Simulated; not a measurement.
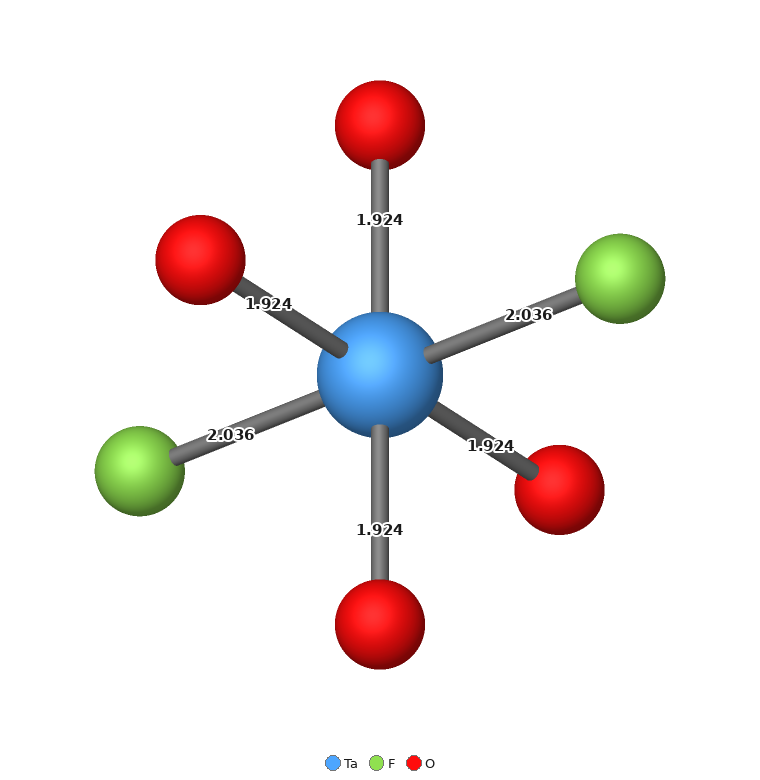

The surroundings of site Ta1 (at 0.000, 0.000, 0.000) in TaO$_{2}$F (P4/mmm), with bond lengths in Å.

Origin of the cell: the geometry relaxed with the program, DFT, HSE06, plane waves, PAW.

```xyz
4
Lattice="3.8476 0.0000 0.0000 0.0000 3.8476 0.0000 0.0000 0.0000 4.0720" Properties=species:S:1:pos:R:3 pbc="T T T"
Ta    0.0000    0.0000    0.0000
O     0.0000    1.9238    0.0000
O     1.9238    0.0000    0.0000
F     0.0000    0.0000    2.0360
```

Bond valence s = exp((R0 − d)/b), R0 fitted to published crystal structures with b = 0.37 Å; R0 in Å: Ta5+–F 1.827; Ta5+–O 1.909.

Calculate the bond-valence sum of Ta1 from the bonds drawn.

Answer. 4 × 0.960 + 2 × 0.568 = 4.98 v.u., against a formal valence of 5: a close match.

And over the whole structure?

Answer.
| site | x, y, z | formal valence | bond-valence sum | difference |
| --- | --- | --- | --- | --- |
| Ta1 | 0.000, 0.000, 0.000 | +5 | 5.01 | 0.01 |
| O1 | 0.000, 0.500, 0.000 | −2 | 1.93 | -0.07 |
| F1 | 0.000, 0.000, 0.500 | −1 | 1.15 | 0.15 |

These sums include all anions within 5 Å. The global instability index (root mean square of the differences over all atoms) is 0.09 v.u.: little strain.

Time and hardware: the HSE06 relaxation behind this (4 atoms in its input) needed 33 s of wall time on 2 threads of Intel Xeon 6975P-C (Granite Rapids). The command was `dft run input.yaml --threads 2 --pin off --max-ram 2211MiB --backend cpu --events-out ev --progress --plain --runs-dir out`. The host was shared, so the time is rough. The program was a development build.
